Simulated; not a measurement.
**Run report: NiO$_{2}$, band-structure calculation (part 2 of 2)**

The same run, continued: NiO$_{2}$ (3 atoms in the cell); DFT r2SCAN, scalar-relativistic, plane waves, PAW, spin-polarised; cutoff 500 eV, 12×12×6 k-mesh, Gaussian smearing of 0.02 eV, collinear spins. The structure derives from an entry of the Crystallography Open Database.

Geometry of the input (Å; fractional positions):
```
2.4367  -1.4068  -0.0004
2.4367  1.4068  -0.0004
-1.6073  0.0000  4.4815
Ni 0.0000  0.0000  0.0000
O  0.7360  0.7360  0.2101
O  0.2640  0.2640  0.7899
```

```
WARN: the starting moments were not kept: the SCF closed with an absolute magnetisation of 1.6e-6 μB, where they sum to 2 μB in size (1 site). That is at most 0.1 of that sum. Measured as dr2_m measures the in/out step, that magnetisation stands 2.3e-12 eV from none, at or under the dr2_threshold of 1.0e-7 eV: it is no larger than a step whose dr2_m would equal this threshold. The system may hold no moment; this SCF shows only that its start led to no more than that. To try another start: raise the starting moments (crystal.atoms[].spin, magnetization.per_species, magnetization.initial_magnetization, or on a non-collinear deck that types none of these the spinor_matrix: blocks that start its atoms; where the total moment is fixed, keep their sum and leave initial_magnetization as it is; typed ones take the place of any that the run laid by itself, positive ones on a crystal's lanthanoids without a Hubbard term where scf.initial_density.shell_occupations: [] is typed) or, if the notice of its spin-set hold's release reads "site moments contracting" or "site moments show no strong build", lengthen the hold (scf.mixing.spin_hold: { on: { confirm: 4 } }). Each may lead to a state that holds a moment. A second SCF, from the converged charge density, with the starting moments and any scf.initial_density.shell_occupations laid on it anew, would have followed, and was not run: the deck does not ask for one (magnetization.retry_lost_moments is false, the default). To let it run, set magnetization.retry_lost_moments: true and run the deck again, where that key's refused combinations let it; where memory then withholds it, that run's warning says so.
this state was not tested for a lower state beside it, because the mixer in use, unlike msr1, does not test its closes by its own steps (another_mixer; see scf.mixing.algorithm and scf.lower_state_search)
NSCF: frozen V_eff on 130 k-points
NSCF: frozen V_eff on 775 k-points
SCF converged after 20 iterations
Magnetization: 0.0000 μB (15.0000 up, 15.0000 down)
Absolute magnetization: 0.0000 μB (∫|ρ↑−ρ↓|, with the PAW one-centre terms)
Spin contamination: 0.0000 ħ² per cell (⟨S²⟩ above its minimum at these occupations)
Per-site moments (μB) at R_I (Å): [(-7.285963721086244e-7, 0.7744910102014094), (3.3259453843362135e-7, 0.7744910102014094), (3.3259453849775e-7, 0.7744910102014095)]
Free energy (F): -6979.888605 eV
Harris-Foulkes:  -6979.888605 eV  (|F-HF|=1.57e-10)
Internal energy: -6979.888605 eV  (E = F + TS)
E sigma→0 (E₀):  -6979.888605 eV
Fermi energy:    7.659188 eV
--- Per-component energies (eV) ---
  E_band       = -534.757904
  E_kinetic    = 623.820405
  E_local      = -5879.805177  (includes V_loc(G=0)·N_el)
  E_nonlocal   = 724.005151
  E_hartree    = 2455.378401
  E_xc         = -224.090032
  E_vxc        = -325.948430  (∫ρ·V_xc dr)
  E_paw        = -1950.836238  (= ΣΔE_a)
  E_vpaw       = -609.580842  (= ΣTr[D̂ρ^β])
  E_aug_tail   = 0.002339  (compensation charges beyond the density's cutoff)
  E_vtau       = 21.992983  (kinetic-family band-sum trace: ∫τ·v_τ [+ j·A + Jᵃ·Aᵃ] dr)
  E_ewald      = -2727.999505
  E_core_change = -0.363950  (= ΣΔE_core)
  E_smearing   = -0.000000  (= −TS)
  E_closure    = -0.000000  (closes the sum)
  Σ components = -6979.888605   (vs F -6979.888605, Δ=0.00e0)
--- Forces (eV/Å), atoms counted from 1 ---
  atom   1  Ni     0.00000000     0.00000000     0.00000000
  atom   2  O      0.00265533     0.00000000    -0.37683001
  atom   3  O     -0.00265533    -0.00000000     0.37683001
  max |Σ_I F_I| component: 5.55e-17 eV/Å
--- Stress (GPa, compression-positive) ---
       -7.752446      -0.000000      -0.002173
       -0.000000      -7.721712       0.000000
       -0.002172       0.000000      -3.081927
  P = ⅓ Tr σ = -6.1854 GPa (-61.854 kbar)
--- Band table (eV; the first three rows and the last of 484) ---
  k-point 0 ↑: bands = ["-100.8120", "-59.7647", "-59.7646", "-59.5029", "-13.3963", "-10.9338", "1.1552", "1.6298", "1.6307", "4.7114", "4.7117", "6.1196", "6.1212", "6.5037", "6.6006", "9.6185", "9.6195", "15.6254", "19.0268", "23.6841", "27.5661", "27.5714"]
  k-point 1 ↑: bands = ["-100.8121", "-59.7647", "-59.7646", "-59.5029", "-13.3615", "-10.9941", "1.3312", "1.6344", "1.6351", "4.7125", "4.7128", "6.0737", "6.1035", "6.1040", "6.7623", "9.6280", "9.6280", "15.9867", "18.9761", "23.4660", "27.6789", "27.6816"]
  k-point 2 ↑: bands = ["-100.8120", "-59.7647", "-59.7646", "-59.5029", "-13.2865", "-11.1189", "1.6437", "1.6438", "1.7391", "4.7150", "4.7154", "5.4413", "6.0695", "6.0712", "6.8170", "9.6448", "9.6468", "16.8890", "18.6840", "23.0189", "27.9253", "27.9291"]
  k-point 241 ↓: bands = ["-100.8079", "-59.8115", "-59.7760", "-59.4960", "-11.5001", "-11.4618", "0.5714", "2.3670", "2.6398", "3.0723", "4.4558", "4.9902", "5.1794", "5.2349", "5.8976", "8.7770", "9.4829", "20.9016", "21.4252", "22.3758", "25.0116", "25.3795"]
--- Löwdin populations: 3 sites ---
  site symbol       q [e]    m [muB]
     0     Ni     16.6633    -0.0000
     1      O      6.6102     0.0000
     2      O      6.6102     0.0000
  spilling = 0.003879 (of n_electrons = 30.000000)
--- Bader charges: 3 sites ---
  site symbol  charge [e]  shift [e]    m [muB]
     0     Ni      1.5373     0.0161     0.0000
     1      O     -0.7686     0.0080     0.0000
     2      O     -0.7686     0.0080     0.0000
  estimated error of the sums over rays = 2.3e-4 e
```

File bader_charges.tsv:
```
# site	symbol	x_ang	y_ang	z_ang	partial_charge_e	electrons	volume_ang3	relative_density_drop	shared_charge_e	partial_wave_shift_e	spin_moment_mub
# quadrature_error_electrons = 2.3e-4
0	Ni	0.0000	0.0000	0.0000	1.53726	26.46274	6.90	-	1.53726	0.01605	0.00000
1	O	3.2489	0.0000	0.9411	-0.76863	8.76863	11.91	-	-0.76863	0.00803	0.00000
2	O	0.0171	0.0000	3.5396	-0.76863	8.76863	11.91	-	-0.76863	0.00803	0.00000
```

File populations.tsv:
```
# site	symbol	l	j	q_up	q_dn
# orbitals = lowdin
# n_electrons = 30.000000
# spilling = 0.003879
0	Ni	0_3S	-	0.997871	0.997871
0	Ni	0_4S	-	0.230087	0.230087
0	Ni	1_3P	-	2.999218	2.999218
0	Ni	2_3D	-	4.104460	4.104461
1	O	0_2S	-	0.935515	0.935515
1	O	1_2P	-	2.369572	2.369572
2	O	0_2S	-	0.935515	0.935515
2	O	1_2P	-	2.369572	2.369572
```

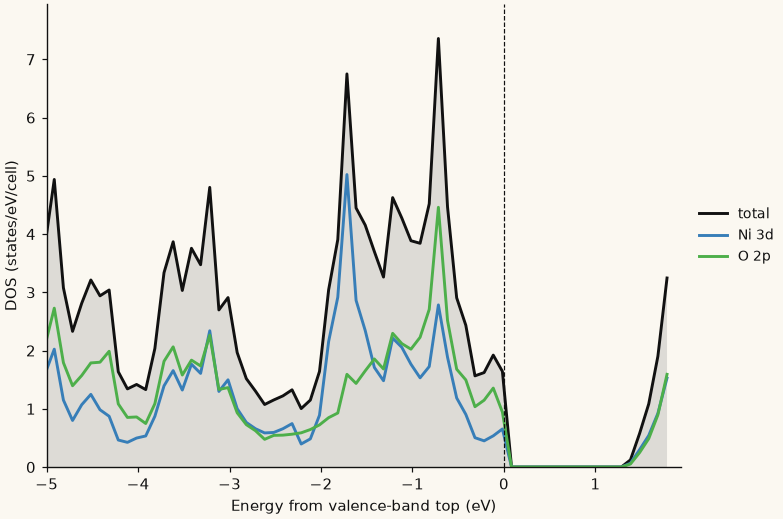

Density of states (projected on Löwdin-orthogonalised atomic shells), with energies from the valence-band top. There is a gap of 1.37 eV on the k-point mesh. The curves stop near 1.1 eV above the Fermi level, where the computed bands end.

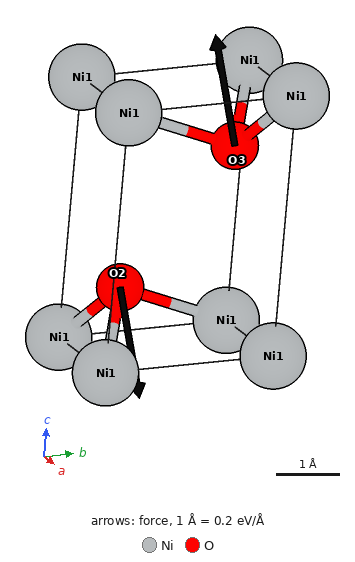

Forces on the atoms as black arrows (ball-and-stick view of the reduced cell, seen slightly off an axis; atoms are numbered from 1 in the order of the input). The largest act on O2, O3 (0.38 eV/Å). The geometry is not a stationary point of this energy.

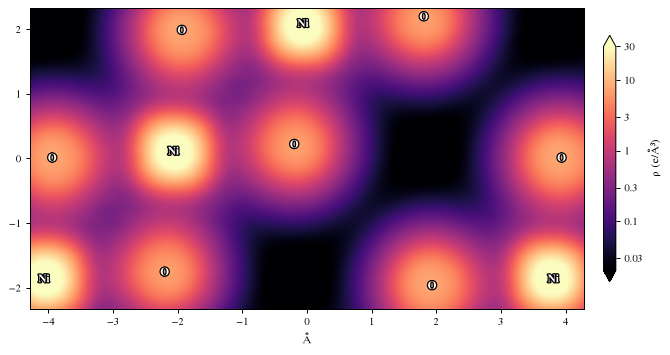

Valence charge density (pseudo) on the (111) plane of the conventional cell. The section cuts through Ni and O sites. Ni–O (1.88 Å): the density is about 0.81 e/Å³ at the midpoint. Away from the nuclei the density in this plane falls to 0.01 e/Å³ at its lowest. In a PAW calculation such maps are meaningful between the atoms, not at the nuclei.

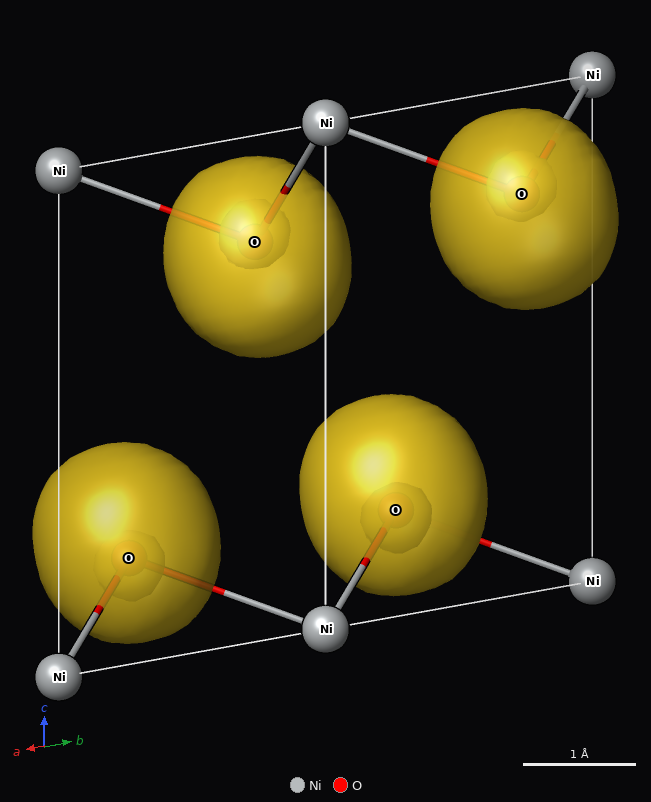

Isosurface of the ELF at 0.65 (yellow), seen along [110]. Only the valence region is drawn (cores and ρ < 0.01 e/Å³ removed). Sticks mark near contacts. The outline is the cell set on symmetry axes. Profiles from the grid: Ni–O (1.88 Å): the ELF is about 0.30 at the midpoint.

Timing: the r2SCAN single point behind this (3 atoms in its input) took 2.6 min (wall time) on one thread of Arm Neoverse V2, with a peak memory of 0.84 GiB. Command: `dft run input.yaml --threads 1 --pin off --max-ram 2560MiB --backend cpu --events-out ev --progress --plain --runs-dir out`. The host was shared, and the program was a development build.
